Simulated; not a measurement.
# Run report: LiGe$_{4}$Se$_{8}$ (charge +1), single-point calculation

- system: LiGe$_{4}$Se$_{8}$ (defect cell, 13 atoms in the cell, total charge +1)
- method: DFT, PBE, plane waves, PAW, PAW set soft_1

The structure derives from a Materials Project entry.

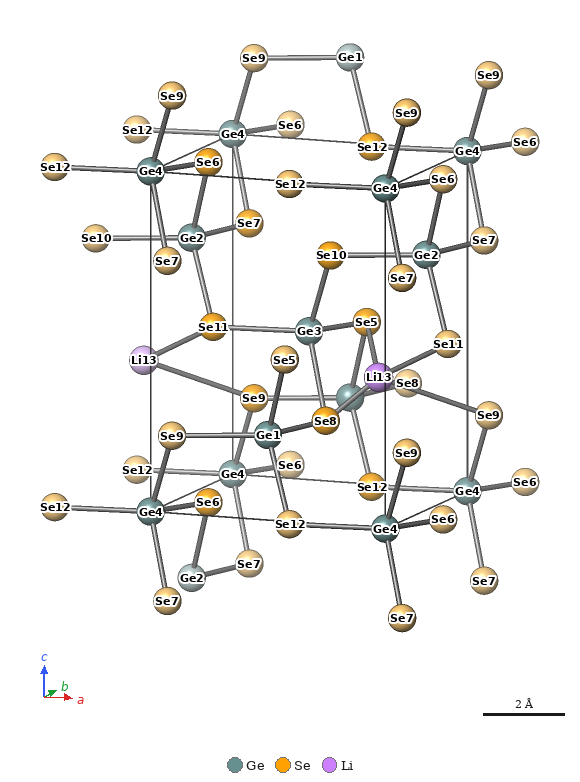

**Figure 1.** The input geometry (ball-and-stick view of the cell of the calculation, seen slightly off an axis; neighbours outside the cell are drawn fainter; atoms are numbered from 1 in the order of the input). An atom can appear more than once, as a periodic image.

**Outcome**

```json
{"quantity": "outcome", "value": "refused by the program"}
{"quantity": "hardware", "value": "4 threads of Intel Xeon (Sapphire Rapids), 64 GiB of memory available, shared host"}
```

**What went wrong**

The input was spoiled on purpose: too few bands (`scf.n_extra_bands` and `scf.occupations`). Smearing needs empty bands above the Fermi level. The program refused the input: “inconsistent input (scf.n_extra_bands, scf.occupations.method): n_bands = 93 leaves no empty band above the 93 bands per channel that the deck's 186 electrons occupy, and the occupations search for the Fermi level (a smearing at a finite width, or tetrahedra): a level found among occupied bands alone can fill a metal as an insulator …”

**Input file**
```yaml
crystal:
  lattice:
    - [-3.0210259533, -3.0210259533, 4.8515020345]
    - [-3.0210259533, -3.0210259533, -4.8515020345]
    - [6.0420519067, -6.0420519067, 0.0]
  atoms:
    - { symbol: Ge, position: [0.5, 0.0, 0.25] }
    - { symbol: Ge, position: [0.0, 0.5, 0.75] }
    - { symbol: Ge, position: [0.5, 0.5, 0.5] }
    - { symbol: Ge, position: [1.0, 1.0, 0.0] }
    - { symbol: Se, position: [0.6175227608, 0.8675227608, 0.4925227608] }
    - { symbol: Se, position: [0.1175227608, 0.3675227608, 0.9925227608] }
    - { symbol: Se, position: [0.1175227608, 0.8675227608, 0.7574772392] }
    - { symbol: Se, position: [0.6175227608, 0.3675227608, 0.2574772392] }
    - { symbol: Se, position: [0.1324772392, 0.8824772392, 0.2425227608] }
    - { symbol: Se, position: [0.6324772392, 0.3824772392, 0.7425227608] }
    - { symbol: Se, position: [0.1324772392, 0.3824772392, 0.5074772392] }
    - { symbol: Se, position: [0.6324772392, 0.8824772392, 0.0074772392] }
    - { symbol: Li, position: [0.7841894274, 1.5341894274, 0.3750237357] }
total_charge: 1
basis:
  ecutwfc: 420
kpoints:
  mp_grid: { grid: [4, 4, 4] }
hamiltonian:
  xc: pbe
  pseudopotentials: { kind: paw, paw: { folder: soft_1 } }
scf:
  occupations: { method: fermi_dirac, width: 0.3 }
  n_extra_bands: 0
  max_iter: 100
output:
  forces: true
  eigenvalues: true
  stress: true
```

Launch command:
```bash
dft run input.yaml --threads 4 --pin off --max-ram 8192MiB --backend cpu --events-out ev --progress --plain --runs-dir out
```

**What the program printed**
```
Error: inconsistent input (scf.n_extra_bands, scf.occupations.method): n_bands = 93 leaves no empty band above the 93 bands per channel that the deck's 186 electrons occupy, and the occupations search for the Fermi level (a smearing at a finite width, or tetrahedra): a level found among occupied bands alone can fill a metal as an insulator; raise scf.n_extra_bands until at least 94 bands are solved (omitted, it auto-derives to 123) (see scf.n_extra_bands in the input reference)
```

Timing: the run behind this (13 atoms in its input) lasted 0.07 s of wall time on 4 threads of Intel Xeon Platinum 8488C (Sapphire Rapids). The machine was shared, so the time is rough. The program was a development build.
